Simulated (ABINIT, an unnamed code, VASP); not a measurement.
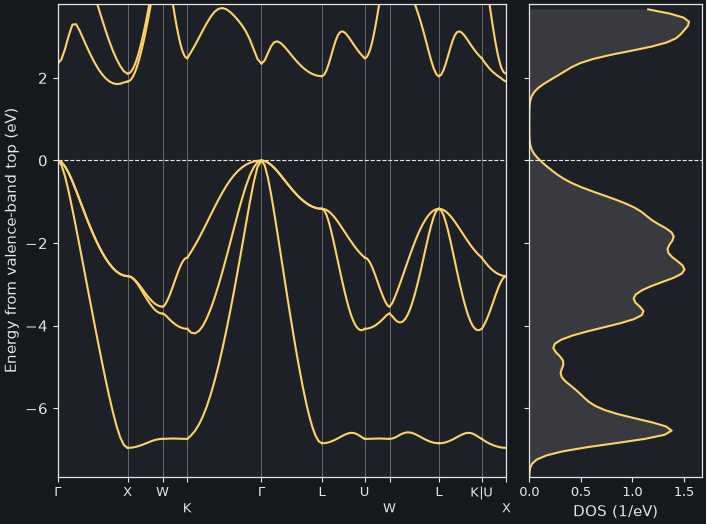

Band structure and density of states. Energies are counted from the top of the valence band. The DOS curve is built from the levels of the k mesh with Gaussians 0.55 eV wide, which also blur the band edges; ripples of that width can come from the mesh.

Q: Which system does the plot belong to?
A. rocksalt RbBr, space group Fm-3m, 2 atoms in the primitive cell (cubic a = 6.854 Å); PBEsol
B. zincblende GaP, space group F-43m (No. 216), 2 atoms in the primitive cell (cubic a = 5.450 Å); r2SCAN
C. ScAl₃, space group Pm-3m (No. 221), 4 atoms in the cell (cubic a = 4.088 Å); LDA

A: B. A semiconductor. The gap along this path is 1.85 eV and indirect, from the valence-band top at Γ to the conduction-band bottom between Γ and X; the smallest direct gap is 2.35 eV, at Γ. At X the lowest conduction band lies only 0.06 eV higher. Three bands meet at the valence-band top at Γ: it is triply degenerate (spin aside). The direct gaps are 4.83 eV at K, 4.83 eV at U and 3.21 eV at L. A face-centred cubic lattice: the path Γ–X–W–K–Γ–L–U–W–L–K|U–X runs through the special points of its Brillouin zone.

Level of theory: r2SCAN, VASP PAW PBE potentials, release 64 (Ga_d, P), no spin polarisation, no spin-orbit coupling, 10×10×10 k mesh, 450 eV cutoff, Gaussian smearing of 0.02 eV; code VASP.

The PAW data sets were made with another functional. Measured GaP has its conduction bottom near X; the order of its valleys hangs on the functional and the volume. LDA, GGA and most meta-GGA functionals understate gaps. The cell was derived from a database entry in an earlier step, so it needn't be the measured one.

Time and hardware:

- VASP: 120 s of wall time on 2 cores (one MPI rank each) of an Intel Xeon 6975P-C (Granite Rapids), started by `mpirun -np 2 vasp_std > vasp.out`.

The time is that of one run on a host shared with other jobs, which can slow it.
